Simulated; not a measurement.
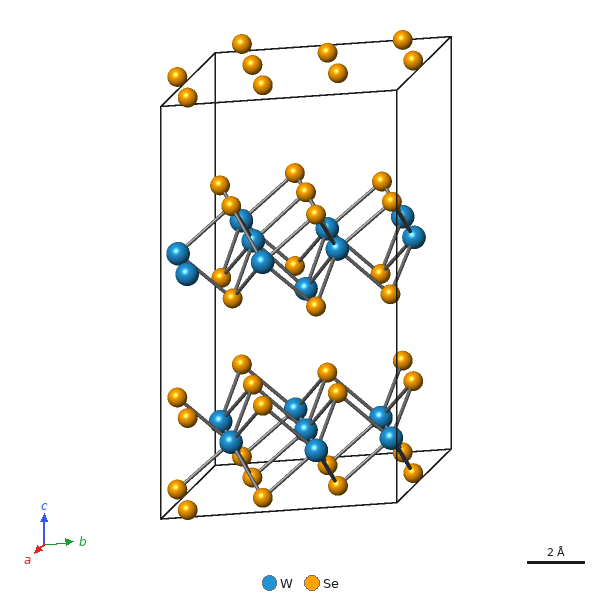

View slightly off an axis, drawn as a ball-and-stick model. The edges of the supercell are marked. The host is WSe2, in a cell of 42 sites, and the cell carries a charge of -1.

**Describe the defect.**

Tungsten on a selenium site (an antisite). It is bonded to three W in a trigonal pyramidal arrangement at about 2.6 Å. Some metal-metal contacts may not be counted.

Results below were computed with DFT PBE, scalar-relativistic, plane waves, PAW; the settings were plane-wave cutoff 420 eV, Brillouin-zone sampling on a 2×2×2 mesh, Gaussian smearing of 0.01 eV, collinear spins.

**Is there a net spin in the supercell?**

Yes, a net moment of 3.0 μB per cell in this solution.

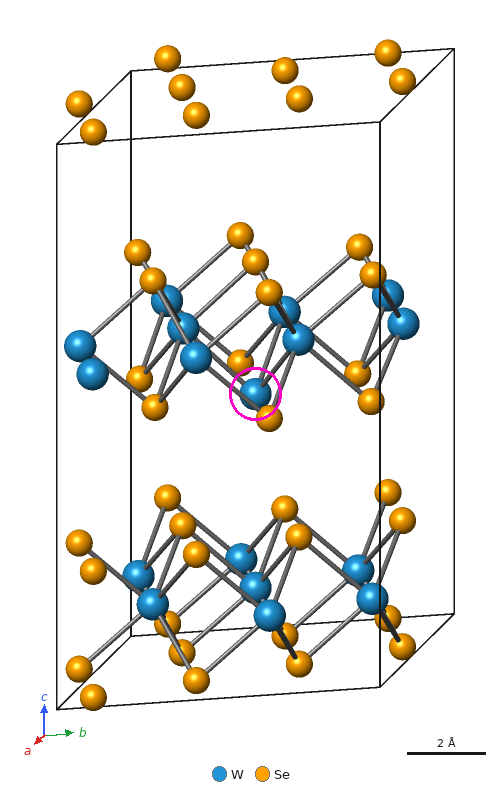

The same cell with a ring at the defect's site.

The atoms were relaxed in the host's cell with DFT PBE, scalar-relativistic, plane waves, PAW.

The PBE relaxation behind this (42 atoms in its input) took 8.8 min (wall time) on 4 threads of virtual AMD Turin (Zen 5), with a peak memory of 6.9 GiB. The machine was shared, so the time is rough. The program was a development build.
